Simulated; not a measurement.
LiTaS$_{2}$. A set of calculations on one system.

Space group P6_3/mmc. The cell comes from a database of computed structures, not from a measurement.

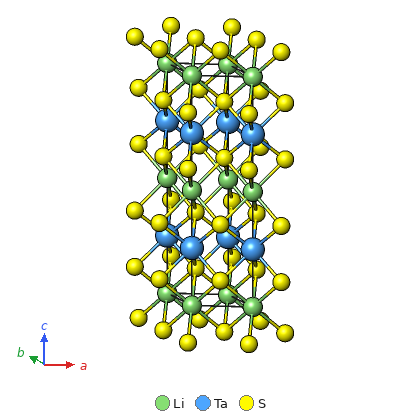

The conventional cell.

```
CELL_PARAMETERS angstrom
3.34861 0.00000 0.00000
-1.67431 2.89998 0.00000
0.00000 0.00000 12.88806
ATOMIC_POSITIONS crystal
Li 0.00000 0.00000 0.50000
Li 0.00000 0.00000 0.00000
Ta 0.00000 0.00000 0.75000
Ta 0.00000 0.00000 0.25000
S 0.66667 0.33333 0.62788
S 0.33333 0.66667 0.37212
S 0.33333 0.66667 0.12788
S 0.66667 0.33333 0.87212
```

Method: DFT PBE, scalar-relativistic, plane waves, PAW.

Core electrons are frozen (PAW), so the maps are meaningful between the atoms, not at the nuclei.

Part 1: Bonding charge

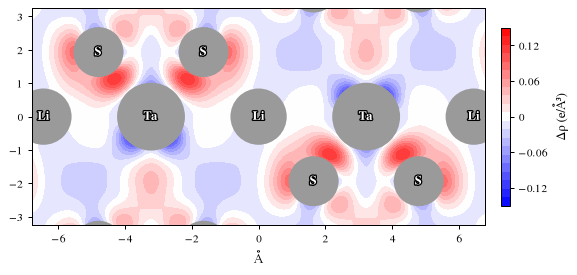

Bonding charge density, ρ(crystal) − Σ ρ(neutral atoms): a map on the (110) plane of the conventional cell, with grey discs over the atomic cores. Cores are masked to 0.8 Å (Li), 1.0 Å (Ta) and 0.7 Å (S).

Question: Describe the bonding charge.

Answer: S–Ta (2.49 Å): Δρ is +0.07 e/Å³ at the midpoint. Li–S (2.54 Å): Δρ is +0.02 e/Å³ at the midpoint. Li–Ta (3.22 Å): Δρ is about zero at the midpoint. Ta–Ta (3.35 Å): Δρ is +0.015 e/Å³ at the midpoint (this contact isn't in the plane drawn). Over the whole cell, outside the masked cores, the largest gain, 0.12 e/Å³, lies 0.9 Å from a sulfur nucleus and 1.6 Å from a tantalum one, and the largest loss, 0.08 e/Å³, lies 1.1 Å from a tantalum nucleus and 1.8 Å from a sulfur one. In all about 0.18 e an atom is rearranged against the free atoms. Bader charges: Li +0.88, Ta +1.52 and S −1.20 e.

Part 2: Moving an atom

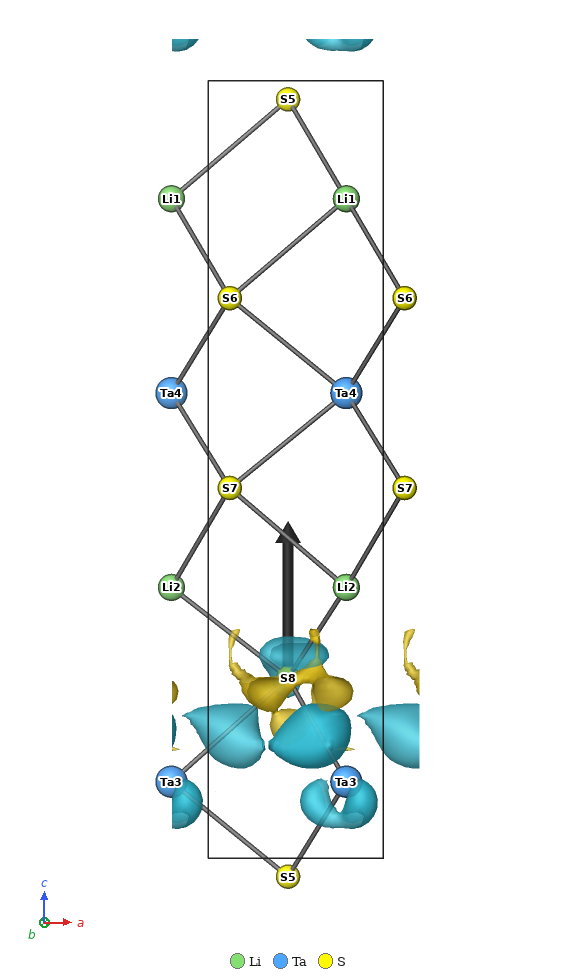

S8 was moved by 0.15 Å along [0 0 1] in the axes of the cell drawn (arrow, not to scale). Change of the density less the rigid motion of the neutral atom's own density: yellow surfaces at +0.01 and cyan ones at −0.01 e/Å³, in the cell of the calculation (origin moved) seen along the b axis.

Question: Describe the electronic response.

Answer: About 0.12 e is rearranged in the cell. Outside the cores the largest gain lies at the edge of the masked core of S, and the largest loss, 0.03 e/Å³, lies 1.2 Å from a tantalum nucleus and 1.4 Å from a sulfur one.

Question: What restoring force does the calculation give for this move?

Answer: The force on it changes by 1.90 eV/Å along the move, against it: a stiffness of about 13 eV/Å² for this sublattice shift.

Part 3: Taking out a sublattice

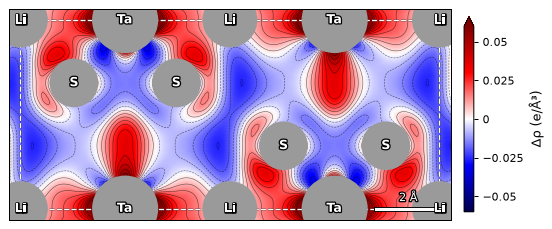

Density of the crystal less the densities of its Li sublattice and of the rest (Ta and S), each computed alone with the atoms in place (the rest with spin, the Li sublattice without): a map on the (110) plane of the conventional cell, with grey discs over the atomic cores. Cores are masked to 0.8 Å (Li), 1.0 Å (Ta) and 0.7 Å (S).

Question: Which way does charge flow, and where does it go?

Answer: Over the whole cell, outside the masked cores, the largest gain, 0.06 e/Å³, lies 1.1 Å from a tantalum nucleus, and the largest loss, 0.03 e/Å³, lies 1.1 Å from a tantalum nucleus and 1.4 Å from a sulfur one.
- About 0.4 e is rearranged for each Li atom.
- By Bader's partition Li carries +0.88 e, so it gives electrons to the rest.

Question: What is E(crystal) − E(Li sublattice) − E(rest) for each Li atom?

Answer: E(crystal) − E(Li sublattice) − E(rest) is −2.5 eV for each Li atom (negative: bound). The references are the frozen sublattices, not the elements, so this isn't a formation energy. A moment in a sublattice run without spin would make it less negative.

Run times: 50 s (base cell), 54 s (moved atom), 59 s (the rest) and 56 s (sublattice Li), on 2 threads of Arm Neoverse N1, on a shared host.
